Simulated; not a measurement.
**Ti12N2O: geometry relaxation (part 3 of 3)**

The same run, continued: Ti12N2O (slab, 15 atoms in the cell); DFT PBE+D3(BJ), scalar-relativistic, plane waves, PAW, no spin polarisation; cutoff 420 eV, 4×4×1 k-mesh, Gaussian smearing of 0.1 eV. The structure derives from an entry of the Crystallography Open Database. The input holds or restrains some coordinates. It belongs to a series of runs on one base structure; here: 1 N2O a cell, flat, over a bridge Ti-Ti site.

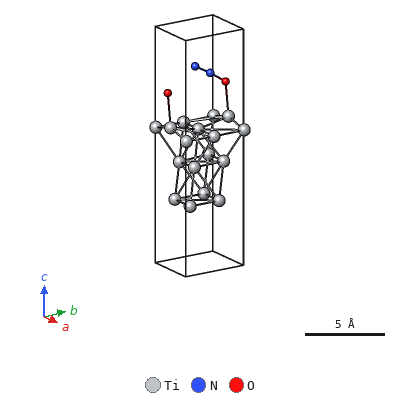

The geometry at step 11 of the log (ball-and-stick view of the cell of the calculation, with the vacuum cut short, seen slightly off an axis).

### Trajectory as extended XYZ, continued
```
15
Lattice="5.7103 0.0000 0.0000 -2.8551 4.9452 0.0000 0.0000 0.0000 22.6624" Properties=species:S:1:pos:R:3:forces:R:3 step=7 energy=-31326.79789
Ti    1.4276    0.8242    8.0000    0.0599  -0.1689  -0.1907
Ti    0.0000    3.2968    8.0000    0.0138   0.2380   0.0787
Ti    4.2827    0.8242    8.0000   -0.0550  -0.1765  -0.1743
Ti    2.8551    3.2968    8.0000   -0.0048   0.0954   0.5439
Ti    2.8573    1.6223   10.2149    0.0050   0.0770   0.0466
Ti    1.4237    4.1471   10.3111    0.0205  -0.0297  -0.0807
Ti    0.0034    1.6556   10.1498   -0.0060  -0.0023  -0.0302
Ti   -1.4168    4.1456   10.3043   -0.0239  -0.0255  -0.0636
Ti   -1.4057    2.4218   12.4237   -0.0147  -0.0041   0.0083
Ti    0.0101    0.0859   12.5293   -0.0118  -0.0602  -0.0957
Ti    1.4183    2.4178   12.4247    0.0115   0.0138   0.0130
Ti    2.8590    0.0561   12.9129    0.0050  -0.0473   0.0032
N     0.0327    2.4239   16.1402   -0.0276   2.4914  -0.9907
N     0.0212    3.5116   15.7349    0.0246  -2.1014   0.8427
O     0.0104    4.5964   15.2026    0.0035  -0.3004   0.0923
15
Lattice="5.7103 0.0000 0.0000 -2.8551 4.9452 0.0000 0.0000 0.0000 22.6624" Properties=species:S:1:pos:R:3:forces:R:3 step=8 energy=-31326.83686
Ti    1.4276    0.8242    8.0000    0.0860  -0.1375  -0.2309
Ti    0.0000    3.2968    8.0000   -0.0013   0.1829  -0.0841
Ti    4.2827    0.8242    8.0000   -0.0889  -0.1403  -0.2343
Ti    2.8551    3.2968    8.0000    0.0024   0.0745   0.3961
Ti    2.8553    1.6322   10.2102   -0.0101  -0.1060  -0.0186
Ti    1.4193    4.1268   10.2655   -0.0048   0.0564  -0.0095
Ti   -0.0012    1.6446   10.1359    0.0154  -0.0359   0.0112
Ti   -1.4187    4.1275   10.2655    0.0054   0.0528  -0.0202
Ti   -1.4144    2.4030   12.3987    0.0682   0.0160   0.0763
Ti    0.0031    0.0437   12.4658   -0.0166   0.0299  -0.0052
Ti    1.4152    2.4056   12.4012   -0.0684  -0.0022   0.0556
Ti    2.8512    0.0306   12.8368    0.0105  -0.0779   0.1640
N     0.0435    2.5737   16.2606   -0.0218   0.6431  -0.2532
N     0.0173    3.6057   15.7773    0.0154  -0.1822  -0.1515
O    -0.0077    4.6453   15.1582    0.0085  -0.3728   0.3018
15
Lattice="5.7103 0.0000 0.0000 -2.8551 4.9452 0.0000 0.0000 0.0000 22.6624" Properties=species:S:1:pos:R:3:forces:R:3 step=9 energy=-31326.79894 accepted=F
Ti    1.4276    0.8242    8.0000    0.2010  -0.0624  -0.1328
Ti    0.0000    3.2968    8.0000   -0.0586   0.1281  -0.1671
Ti    4.2827    0.8242    8.0000   -0.1168  -0.1787  -0.1451
Ti    2.8551    3.2968    8.0000    0.0135  -0.1136   0.4689
Ti    2.9004    1.5546   10.2745   -0.0738   0.1902  -0.0353
Ti    1.4121    4.0382   10.2495   -0.0079   0.1307   0.0048
Ti    0.0079    1.6055   10.1335   -0.0424   0.0698  -0.0026
Ti   -1.4289    4.1042   10.2556    0.0123   0.0080   0.0107
Ti   -1.3650    2.4884   12.4427   -0.1926  -0.2527  -0.0735
Ti   -0.0899    0.0685   12.4289    0.3762  -0.1587   0.0948
Ti    1.4078    2.3762   12.4401   -0.0893   0.2640  -0.0501
Ti    2.8521    0.0232   12.8847    0.0107  -0.0546   0.0299
N    -0.0779    2.7104   16.2611    0.0549   0.1890   0.0248
N     0.0080    3.7317   15.7736   -0.0946  -0.3340  -0.0543
O     0.0990    4.7585   15.1557    0.0072   0.1746   0.0285
15
Lattice="5.7103 0.0000 0.0000 -2.8551 4.9452 0.0000 0.0000 0.0000 22.6624" Properties=species:S:1:pos:R:3:forces:R:3 step=10 energy=-31326.85436
Ti    1.4276    0.8242    8.0000    0.1077  -0.1132  -0.1858
Ti    0.0000    3.2968    8.0000   -0.0060   0.1569  -0.0687
Ti    4.2827    0.8242    8.0000   -0.1005  -0.1207  -0.1892
Ti    2.8551    3.2968    8.0000    0.0001   0.0227   0.4625
Ti    2.8572    1.6135   10.2333   -0.0265   0.0574   0.0136
Ti    1.4164    4.1214   10.2642    0.0255  -0.0208   0.0179
Ti    0.0004    1.6354   10.1412   -0.0008   0.0310  -0.0197
Ti   -1.4182    4.1236   10.2648   -0.0026  -0.0510   0.0124
Ti   -1.4047    2.4030   12.4249    0.0465   0.0514   0.0003
Ti    0.0049    0.0388   12.4658   -0.0347   0.0065  -0.0076
Ti    1.3969    2.4142   12.4261   -0.0051  -0.0233  -0.0146
Ti    2.8555    0.0120   12.8991    0.0004  -0.0269  -0.0514
N     0.0150    2.6558   16.2428    0.0017   0.0440   0.0888
N     0.0132    3.6812   15.7601   -0.0033  -0.0536  -0.2015
O     0.0136    4.7174   15.1458   -0.0023   0.0395   0.1430
15
Lattice="5.7103 0.0000 0.0000 -2.8551 4.9452 0.0000 0.0000 0.0000 22.6624" Properties=species:S:1:pos:R:3:forces:R:3 step=11 energy=-31326.85730
Ti    1.4276    0.8242    8.0000    0.1214  -0.1122  -0.1692
Ti    0.0000    3.2968    8.0000    0.0027   0.1717  -0.0895
Ti    4.2827    0.8242    8.0000   -0.1206  -0.1120  -0.1694
Ti    2.8551    3.2968    8.0000    0.0003   0.0223   0.4604
Ti    2.8559    1.6244   10.2396    0.0068  -0.0151  -0.0025
Ti    1.4192    4.1234   10.2649   -0.0162   0.0149  -0.0107
Ti    0.0006    1.6423   10.1388   -0.0039  -0.0118  -0.0027
Ti   -1.4176    4.1233   10.2648    0.0064   0.0262  -0.0026
Ti   -1.3924    2.4267   12.4294   -0.0074  -0.0016  -0.0186
Ti   -0.0031    0.0496   12.4624    0.0221  -0.0134  -0.0125
Ti    1.3953    2.4201   12.4268   -0.0065   0.0344  -0.0040
Ti    2.8578    0.0189   12.8865   -0.0028  -0.0160   0.0032
N     0.0010    2.7062   16.2454    0.0006  -0.0152   0.1308
N     0.0058    3.7295   15.7599   -0.0012  -0.1162  -0.1656
O     0.0132    4.7649   15.1482   -0.0017   0.1441   0.0528
15
Lattice="5.7103 0.0000 0.0000 -2.8551 4.9452 0.0000 0.0000 0.0000 22.6624" Properties=species:S:1:pos:R:3:forces:R:3 step=13 energy=-31326.86543
Ti    1.4276    0.8242    8.0000    0.1787  -0.0680  -0.1670
Ti    0.0000    3.2968    8.0000   -0.0034   0.1667  -0.1825
Ti    4.2827    0.8242    8.0000   -0.1814  -0.0639  -0.1680
Ti    2.8551    3.2968    8.0000   -0.0005  -0.0083   0.4622
Ti    2.8530    1.6411   10.2627   -0.0018   0.0230  -0.0118
Ti    1.4113    4.1389   10.2475    0.0170  -0.0224   0.0071
Ti   -0.0010    1.6508   10.1287    0.0036   0.0147   0.0315
Ti   -1.4137    4.1377   10.2484   -0.0048  -0.0297  -0.0071
Ti   -1.3720    2.4675   12.4281   -0.0170  -0.0080   0.0159
Ti    0.0044    0.0549   12.4346   -0.0248   0.0280   0.0364
Ti    1.3700    2.4756   12.4310    0.0321  -0.0495   0.0014
Ti    2.8544   -0.0194   12.8988    0.0009   0.0388   0.0185
N    -0.0079    2.9690   16.4414   -0.0041   0.6959  -0.4495
N    -0.0076    3.9042   15.7901    0.0078  -0.5646   0.3616
O    -0.0053    4.9296   15.1508   -0.0022  -0.1526   0.0503
15
Lattice="5.7103 0.0000 0.0000 -2.8551 4.9452 0.0000 0.0000 0.0000 22.6624" Properties=species:S:1:pos:R:3:forces:R:3 step=14 energy=-31326.86925
Ti    1.4276    0.8242    8.0000    0.1527  -0.0765  -0.1575
Ti    0.0000    3.2968    8.0000    0.0006   0.1577  -0.1395
Ti    4.2827    0.8242    8.0000   -0.1531  -0.0772  -0.1553
Ti    2.8551    3.2968    8.0000   -0.0004  -0.0036   0.4533
Ti    2.8549    1.6349   10.2553    0.0010   0.0191   0.0079
Ti    1.4150    4.1322   10.2533    0.0101  -0.0078  -0.0017
Ti    0.0000    1.6473   10.1358    0.0010   0.0067   0.0178
Ti   -1.4150    4.1323   10.2527   -0.0110  -0.0102   0.0000
Ti   -1.3783    2.4580   12.4333   -0.0057  -0.0147  -0.0150
Ti    0.0002    0.0517   12.4515    0.0003   0.0081  -0.0257
Ti    1.3788    2.4590   12.4344    0.0042  -0.0211  -0.0182
Ti    2.8548   -0.0271   12.8917    0.0001   0.0214  -0.0245
N    -0.0043    3.0134   16.4731   -0.0011  -0.0963   0.1277
N    -0.0030    3.9171   15.7934    0.0023   0.2032  -0.2605
O    -0.0010    4.9108   15.1065   -0.0009  -0.1092   0.1957
15
Lattice="5.7103 0.0000 0.0000 -2.8551 4.9452 0.0000 0.0000 0.0000 22.6624" Properties=species:S:1:pos:R:3:forces:R:3 step=15 energy=-31326.86821 accepted=F
Ti    1.4276    0.8242    8.0000    0.1667  -0.0674  -0.1337
Ti    0.0000    3.2968    8.0000   -0.0019   0.1589  -0.1617
Ti    4.2827    0.8242    8.0000   -0.1662  -0.0675  -0.1372
Ti    2.8551    3.2968    8.0000    0.0024  -0.0203   0.4390
Ti    2.8558    1.6380   10.2624   -0.0010  -0.0212  -0.0100
Ti    1.4179    4.1289   10.2463   -0.0259   0.0140   0.0277
Ti    0.0000    1.6489   10.1345   -0.0011   0.0044  -0.0215
Ti   -1.4172    4.1297   10.2476    0.0254   0.0102   0.0239
Ti   -1.3760    2.4598   12.4364   -0.0190  -0.0045   0.0117
Ti   -0.0004    0.0571   12.4360   -0.0003  -0.0137   0.0524
Ti    1.3751    2.4588   12.4347    0.0204  -0.0001   0.0184
Ti    2.8546   -0.0175   12.9312    0.0005   0.0020  -0.0522
N    -0.0038    2.9810   16.4949    0.0005  -0.0862   0.0090
N    -0.0021    3.8776   15.8044   -0.0011  -0.0005   0.0824
O    -0.0007    4.9006   15.1664    0.0007   0.0916  -0.1474
15
Lattice="5.7103 0.0000 0.0000 -2.8551 4.9452 0.0000 0.0000 0.0000 22.6624" Properties=species:S:1:pos:R:3:forces:R:3 step=16 energy=-31326.87144
Ti    1.4276    0.8242    8.0000    0.1512  -0.0776  -0.1532
Ti    0.0000    3.2968    8.0000    0.0001   0.1615  -0.1429
Ti    4.2827    0.8242    8.0000   -0.1511  -0.0776  -0.1529
Ti    2.8551    3.2968    8.0000   -0.0001   0.0000   0.4516
Ti    2.8551    1.6366   10.2550    0.0001  -0.0008  -0.0051
Ti    1.4156    4.1322   10.2529    0.0011  -0.0010   0.0014
Ti    0.0001    1.6488   10.1357   -0.0004   0.0012  -0.0024
Ti   -1.4155    4.1322   10.2528   -0.0013  -0.0011   0.0008
Ti   -1.3805    2.4550   12.4323   -0.0016  -0.0045  -0.0030
Ti    0.0000    0.0540   12.4466   -0.0001   0.0008  -0.0004
Ti    1.3804    2.4550   12.4324    0.0015  -0.0047  -0.0034
Ti    2.8545   -0.0135   12.8978    0.0005   0.0032   0.0079
N    -0.0034    2.9913   16.4648   -0.0001  -0.0064   0.0014
N    -0.0022    3.8964   15.7848    0.0001   0.0031   0.0021
O    -0.0009    4.9084   15.1283    0.0001   0.0038  -0.0019
```

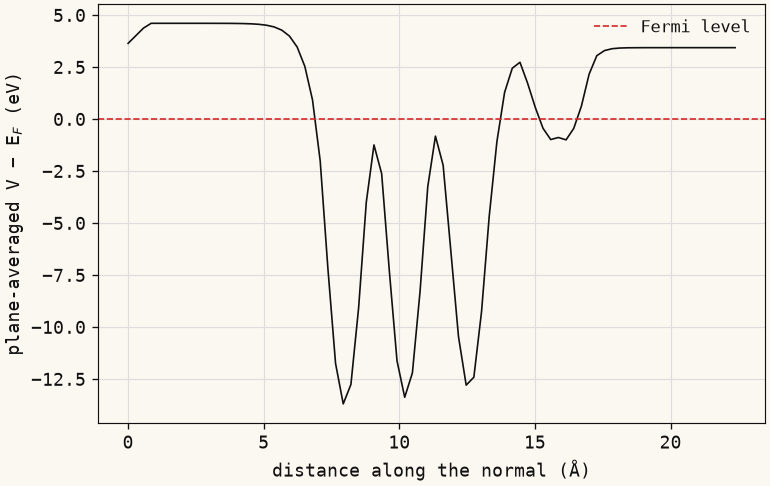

Plane average of the electrostatic potential energy of an electron across the cell, from the Fermi level. The vacuum level lies 3.43 eV above the Fermi level on the upper side and 4.60 eV on the lower.

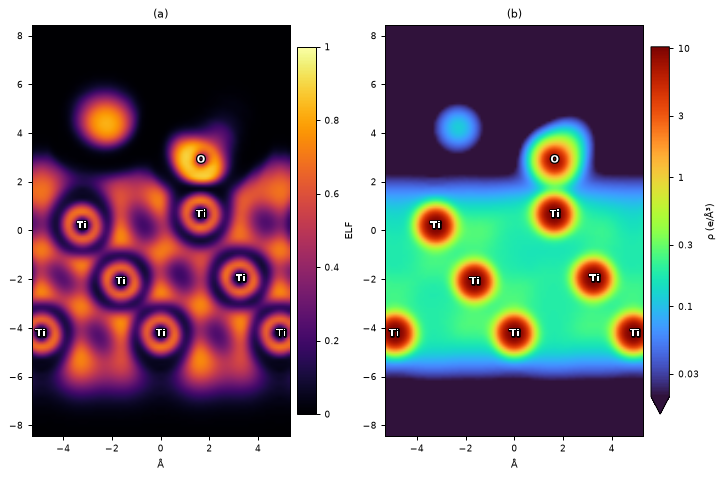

(a) ELF; (b) valence charge density (pseudo) on the (110) plane of the calculation cell, a cut from vacuum to vacuum. The section cuts through Ti and O sites. Ti–O (2.23 Å): ρ at the midpoint is about 0.3 e/Å³; the ELF is about 0.05 at the midpoint; a polar contact without a shared pair, in a metal. Ti–Ti (2.70 Å): the density is about 0.25 e/Å³ at the midpoint; the ELF is about 0.20 at the midpoint; no shared electron pair. Ti–Ti (2.80 Å): ρ at the midpoint is about 0.23 e/Å³; the ELF is about 0.25 at the midpoint; no shared electron pair. The density dies away to nearly zero in the vacuum. The strong features right at Ti lie inside the PAW spheres (semicore, d or f shells) and say nothing about bonding. In a PAW calculation such maps are meaningful between the atoms, not at the nuclei.

This output came from the following input.

### Input file
```yaml
crystal:
  lattice:
    - [5.7102790035, 0.0, 0.0]
    - [-2.8551395017, 4.9452466797, 0.0]
    - [0.0, 0.0, 22.6624232825]
  atoms:
    - { symbol: Ti, position: [0.3333333333, 0.1666666667, 0.3530072623] }
    - { symbol: Ti, position: [0.3333333333, 0.6666666667, 0.3530072623] }
    - { symbol: Ti, position: [0.8333333333, 0.1666666667, 0.3530072623] }
    - { symbol: Ti, position: [0.8333333333, 0.6666666667, 0.3530072623] }
    - { symbol: Ti, position: [0.6666666667, 0.3333333333, 0.4521482977] }
    - { symbol: Ti, position: [0.6666666667, 0.8333333333, 0.4521482977] }
    - { symbol: Ti, position: [0.1666666667, 0.3333333333, 0.4521482977] }
    - { symbol: Ti, position: [0.1666666667, 0.8333333333, 0.4521482977] }
    - { symbol: Ti, position: [0.0, 0.5, 0.5510880904] }
    - { symbol: Ti, position: [0.0, 0.0, 0.5510880904] }
    - { symbol: Ti, position: [0.5, 0.5, 0.5510880904] }
    - { symbol: Ti, position: [0.5, 0.0, 0.5510880904] }
    - { symbol: "N", position: [0.25, 0.5, 0.6728755959] }
    - { symbol: "N", position: [0.4020570206, 0.7464683474, 0.6728755959] }
    - { symbol: O, position: [0.5513965272, 0.9885473557, 0.6728755959] }
basis:
  ecutwfc: 420
kpoints:
  mp_grid: { grid: [4, 4, 1] }
hamiltonian:
  xc: pbe
  dispersion: d3bj
scf:
  occupations: { method: gaussian, width: 0.1 }
output:
  forces: true
  eigenvalues: true
  write_density: true
  write_potential: true
  elf: true
  volumetric_format: npy
relax:
  adjacent_minimum: "off"
  f_tol: 0.04
  max_steps: 100
  constraints: [{ sites: [0, 1, 2, 3] }]
efield:
  axis: 3
  dipole_correction: true
  ramp_width: 0.04
```

Run as:
```bash
dft run input.yaml --threads 4 --pin off --max-ram 10240MiB --backend cpu --events-out ev --progress --plain --runs-dir out
```

### Key numbers

- outcome: converged under the restraints of the input
- electrons treated: 160
- free energy: −31326.8714 eV
- work function, top face: 3.43 eV
- work function, bottom face: 4.60 eV
- Fermi energy: 2.258 eV
- gap on the k-point mesh: none (metallic)
- final volume: 639.96 Å³
- work function (upper face): 3.43 eV
- largest force (length of the vector) at the end, held atoms and coordinates included: 0.452 eV/Å
- hardware: 4 threads of Intel Xeon (Sapphire Rapids), 16 GiB of memory available, shared host
- wall time: 3.6 min (CPU time 14 min)
- peak memory: 1.8 GiB

Warnings of the run: the exchange-correlation potential is rough where the density is thin.
